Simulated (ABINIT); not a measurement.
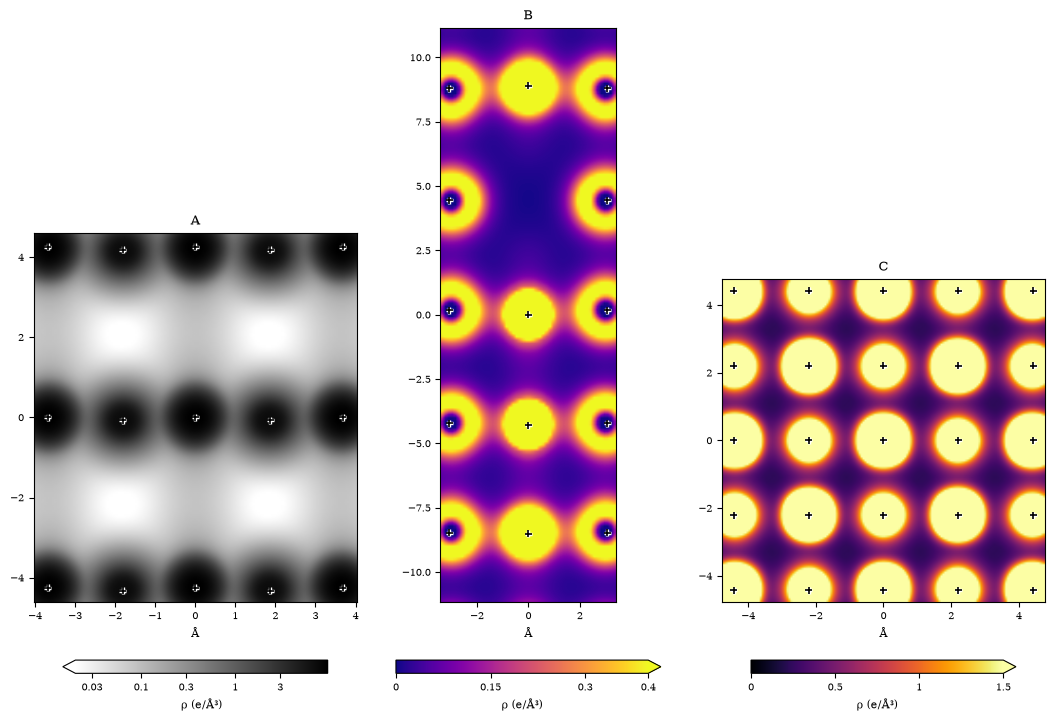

The valence charge density (pseudo) of 3 systems, each on a plane through atoms (crosses mark nuclei in the plane).

Computed with Kohn-Sham DFT of a periodic cell, PBE, JTH PAW PBE v2.0 (ABINIT 10.8.3).

System 1: TaN, the (100) plane of the conventional cell. Space group Fm-3m; a structure from a database of computed crystals, not necessarily the ambient phase.

```xyz
8
Lattice="4.4226 0.0000 0.0000 0.0000 4.4226 0.0000 0.0000 0.0000 4.4226" Properties=species:S:1:pos:R:3 pbc="T T T"
Ta    2.2113    0.0000    0.0000
Ta    0.0000    2.2113    0.0000
Ta    0.0000    0.0000    2.2113
Ta    2.2113    2.2113    2.2113
N     0.0000    0.0000    0.0000
N     2.2113    2.2113    0.0000
N     2.2113    0.0000    2.2113
N     0.0000    2.2113    2.2113
```

System 2: Ge2Sb2Te5, the (101) plane of the conventional cell. Space group Cm; a structure from a database of computed crystals, not necessarily the ambient phase; not relaxed (largest force 0.4 eV/Å).

```
Te Sb Ge
1.0
    13.67827    0.00000    0.00000
     0.00000    6.13201    0.00000
    -6.83098    0.00000    6.84761
Te Sb Ge
10 4 4
Direct
  0.09470 0.50000 0.38643
  0.59470 0.00000 0.38643
  0.29529 0.50000 0.19611
  0.79529 0.00000 0.19611
  0.00832 0.00000 0.00644
  0.50832 0.50000 0.00644
  0.20652 0.00000 0.80980
  0.70652 0.50000 0.80980
  0.39996 0.00000 0.59712
  0.89996 0.50000 0.59712
  0.40171 0.50000 0.58787
  0.90171 0.00000 0.58787
  0.11187 0.00000 0.41735
  0.61187 0.50000 0.41735
  0.28429 0.00000 0.18783
  0.78429 0.50000 0.18783
  0.49734 0.00000 0.01104
  0.99734 0.50000 0.01104
```

System 3: TiO, the (110) plane of the conventional cell. Space group P1; a generated structure, not necessarily the stable one; not relaxed (largest force 0.4 eV/Å).

Question: Match each panel to its system.

Answer: Panel A is system 3, TiO: the plane holds Ti and O. Ti–O (1.81 Å): ρ at the midpoint is about 1.1 e/Å³. Panel B is system 2, Ge2Sb2Te5: the plane holds Te, Sb and Ge. Panel C is system 1, TaN: the plane holds Ta and N. Ta–N (2.21 Å): ρ at the midpoint is about 0.52 e/Å³.

Wall time of the runs: PBE single point (2 runs, 2 atoms), 31 s to 2.5 min each; PBE band structure (9 atoms), 17 min. They ran on one thread of Arm Neoverse V1 or Arm Neoverse V2. Launch command: `abinit run.abi > log 2>&1`. This isn't a like-for-like benchmark. The hosts were shared with other jobs, which can slow a run.
